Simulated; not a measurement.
Consider Si$_{24}$PbC$_{23}$ (cell charge +1, with a compensating background) (cell with a defect).

Input file:

```
crystal:
  lattice:
    - [3.0919365161, 5.3553911397, 5.0742922929]
    - [-6.1838730322, 0.0, 5.0742922929]
    - [3.0919365161, -5.3553911397, 5.0742922929]
  atoms:
    - { symbol: Si, position: [0.3036623867, 0.63699572, 0.4703290534], spin: 0.2 }
    - { symbol: Si, position: [0.6653744883, 0.9987078216, 0.8320411549] }
    - { symbol: Si, position: [0.5027089054, 0.8338701785, 0.1725053911] }
    - { symbol: Si, position: [0.5005368452, 0.3391720577, 0.6693755721] }
    - { symbol: Si, position: [0.3330955906, 0.168395056, 1.0042139645] }
    - { symbol: Si, position: [0.6648279883, 0.498659934, 0.3317723112] }
    - { symbol: Si, position: [1.0058387244, 0.8360422388, 0.6672035119] }
    - { symbol: Si, position: [0.8375472978, 0.6664289239, 1.0017283893] }
    - { symbol: Si, position: [0.1651056445, 0.9981613216, 0.3319932673] }
    - { symbol: Si, position: [0.8350617226, 0.1708806312, 0.4997622572] }
    - { symbol: Si, position: [0.1653266006, 0.4984389778, 0.8314946549] }
    - { symbol: Si, position: [0.9995423947, 0.3328757281, 0.1662090614] }
    - { symbol: Si, position: [0.5101022119, 0.6412007401, 0.8808832065], spin: 0.2 }
    - { symbol: Si, position: [0.8369653625, 1.0022241545, 0.1594130937] }
    - { symbol: Si, position: [0.7142165398, 0.8434355453, 0.4745340734], spin: 0.2 }
    - { symbol: Si, position: [0.6688908212, 0.3260797604, 1.0036320292] }
    - { symbol: Si, position: [0.499746637, 0.16690762, 0.336828491] }
    - { symbol: Si, position: [0.8335742866, 0.5034951577, 0.6664133037] }
    - { symbol: Si, position: [0.1701618244, 0.8330799704, 1.0002409533] }
    - { symbol: Si, position: [0.9978580081, 0.6636616348, 0.3244670388] }
    - { symbol: Si, position: [0.3078674067, 1.0475498732, 0.6767688786], spin: 0.2 }
    - { symbol: Si, position: [0.992746427, 0.1702986958, 0.8355574879] }
    - { symbol: Si, position: [0.3303283015, 0.4911337054, 0.1645246748] }
    - { symbol: Si, position: [0.1578003721, 0.3311913414, 0.4969949682] }
    - { symbol: Pb, position: [0.4562671031, 0.7896004365, 0.6229337698], spin: 0.2 }
    - { symbol: C, position: [0.7904880181, 0.1238213514, 0.9571546847] }
    - { symbol: C, position: [0.6325393634, 0.9659299846, 0.2837204984] }
    - { symbol: C, position: [0.6325966512, 0.450387165, 0.7992060301] }
    - { symbol: C, position: [0.4595230197, 0.2883100542, 0.1282532781] }
    - { symbol: C, position: [0.7992530075, 0.6186874926, 0.4512406597] }
    - { symbol: C, position: [0.1170538317, 0.9658726968, 0.7992633179] }
    - { symbol: C, position: [0.9615866114, 0.792856353, 0.1216433875] }
    - { symbol: C, position: [0.284573993, 0.1325863408, 0.452020826] }
    - { symbol: C, position: [0.9549767209, 0.2949199447, 0.6261896864] }
    - { symbol: C, position: [0.2853541593, 0.6179073263, 0.9659196741] }
    - { symbol: C, position: [0.1243843379, 0.4577176712, 0.2910510046] }
    - { symbol: C, position: [0.2844996322, 0.4461352993, 0.6237609042] }
    - { symbol: C, position: [0.6317144558, 0.792611775, 0.9706361803] }
    - { symbol: C, position: [0.4570942376, 0.6178329655, 0.2794686326] }
    - { symbol: C, position: [0.4592784416, 0.137302847, 0.7983811225] }
    - { symbol: C, position: [0.2947123504, 0.9577370409, 0.1260258209] }
    - { symbol: C, position: [0.6244037075, 0.2926924875, 0.4613790171] }
    - { symbol: C, position: [0.9593591542, 0.6280456837, 0.7910703742] }
    - { symbol: C, position: [0.7924233971, 0.4570976799, 0.1251618586] }
    - { symbol: C, position: [0.112801966, 0.7904275709, 0.4511662988] }
    - { symbol: C, position: [0.8039695137, 0.9650477892, 0.6259451083] }
    - { symbol: C, position: [0.1237643466, 0.2918285253, 0.9590900638] }
    - { symbol: C, position: [0.9584951919, 0.1257567304, 0.2904310132] }
  host:
    lattice:
      - [3.0919365161, 0.0, 0.0]
      - [-1.545968258, 2.6776955698, 0.0]
      - [0.0, 0.0, 5.0742922929]
    atoms:
      - { symbol: Si, position: [0.3333333333, 0.6666666667, 0.4995817072] }
      - { symbol: Si, position: [0.6666666667, 0.3333333333, 0.9995817072] }
      - { symbol: C, position: [0.3333333333, 0.6666666667, 0.8754182928] }
      - { symbol: C, position: [0.6666666667, 0.3333333333, 0.3754182928] }
total_charge: 1
basis:
  ecutwfc: 420
  xc_grid: 2
kpoints:
  mp_grid: { grid: [2, 2, 2], shift: [0.5, 0.5, 0.5] }
hamiltonian:
  xc: pbe
scf:
  occupations: { method: gaussian, width: 0.01 }
output:
  forces: true
  stress: false
  eigenvalues: true
  populations: true
  charged_corrections:
    defect_position: [0.45847276, 0.7918061, 0.62513943]
    epsilon: [[10.2148, 0.0, 0.0], [0.0, 10.2148, 0.0], [0.0, 0.0, 11.3838]]
  write_density: true
  write_potential: true
  elf: true
  volumetric_format: npy
magnetization:
  spin_polarized: true
relax:
  adjacent_minimum: "off"
  f_tol: 0.025
  max_steps: 45
```

Run with:

```sh
dft run input.yaml --threads 4 --pin off --max-ram 6144MiB --backend cpu --events-out ev --progress --plain --runs-dir out
```

The fields are those of the relaxed geometry.

Spin-polarised.

Computed with DFT PBE, scalar-relativistic, plane waves, PAW.

Q: Predict the valence pseudo-density and electron localisation function between the atoms.

A: Si–C (1.88 Å): the density is about 0.89 e/Å³ at the midpoint; the ELF peaks at about 0.95 between the atoms, as expected for a covalent bond.
Si–Pb (2.33 Å): ρ at the midpoint is about 0.73 e/Å³; the ELF peaks at about 0.85 in the valence shell of Si, 0.8 Å from its nucleus, and is about 0.65 at the midpoint.
Si–C (1.90 Å): ρ is about 0.87 e/Å³ halfway; the ELF peaks at about 0.95 between the atoms; a shared electron pair.

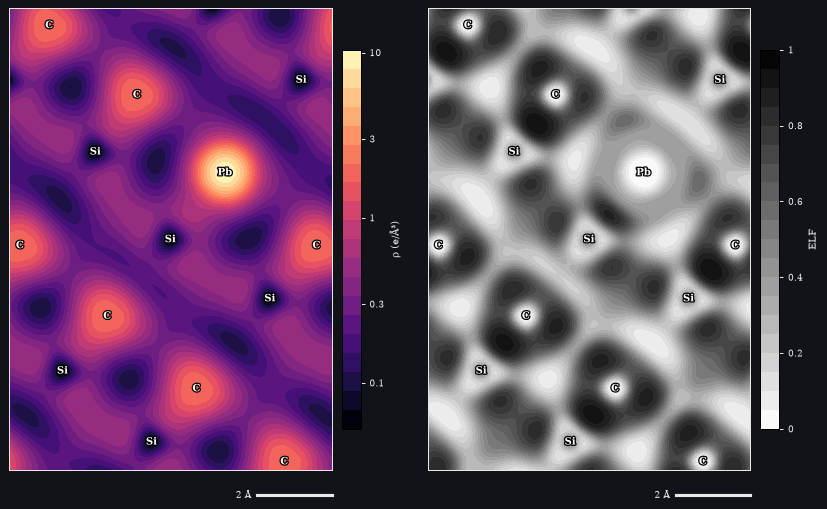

Computed valence pseudo-density and electron localisation function on the (101̄) plane of the calculation cell, in this order. Atoms just off the plane (Si, 0.8 Å away and C, 0.9 Å away) can leave unmarked features too.

Time and hardware: the PBE relaxation behind this (48 atoms in its input) took 94 s (wall time) on 4 threads of Arm Neoverse V1, with a peak memory of 1.7 GiB. The machine was shared, so the time is rough. The program was a development build.
